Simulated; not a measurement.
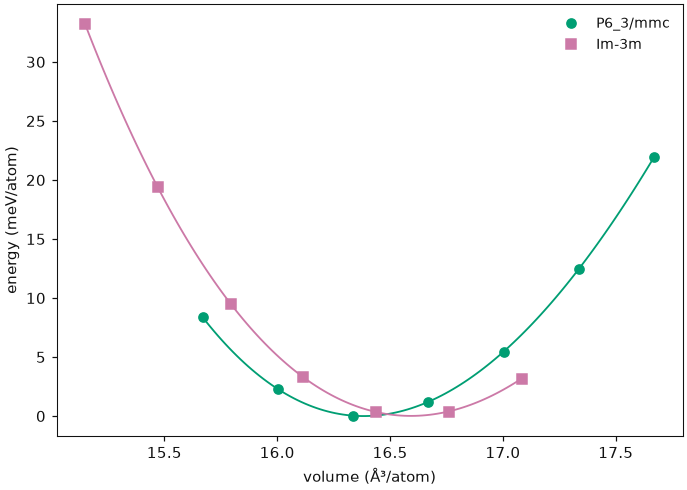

The plot gives the computed energy against volume, with one curve for each structure, for Al. Each energy curve has its own zero, so the curves don't rank the structures.

Calculation: all-electron LAPW DFT, no spin polarisation; energies at scaled volumes of the given cell, shape and fractions fixed, counted from the fit's minimum, third-order Birch-Murnaghan fit. Level: PBEsol.

occupations Fermi–Dirac; smearing width 0.05 eV; potentials all electron LAPW, scalar relativistic.

Settings that differ: P6_3/mmc: k mesh 11×11×6; Im-3m: k mesh 12×12×12.

Tabulate the plotted points.

P6_3/mmc:
```
volume (Å³/atom)  energy (meV/atom)
           15.67               8.38
           16.00               2.29
           16.34               0.03
           16.67               1.20
           17.00               5.46
           17.34              12.46
           17.67              21.93
```

Im-3m:
```
volume (Å³/atom)  energy (meV/atom)
           15.15              33.22
           15.47              19.37
           15.79               9.53
           16.12               3.28
           16.44               0.33
           16.76               0.38
           17.08               3.16
```

Limits of the calculation: the atomic fractions, and in a volume scan the shape, are frozen while scaling, which makes layered, chain and framework solids too stiff.

Cost: of two timed runs behind this (PBEsol equation of state), the shorter took 12 s of wall time and the longer 28 s, on one thread of Arm Neoverse V1 or Arm Neoverse V2. The hosts were shared, and the program was a development build.
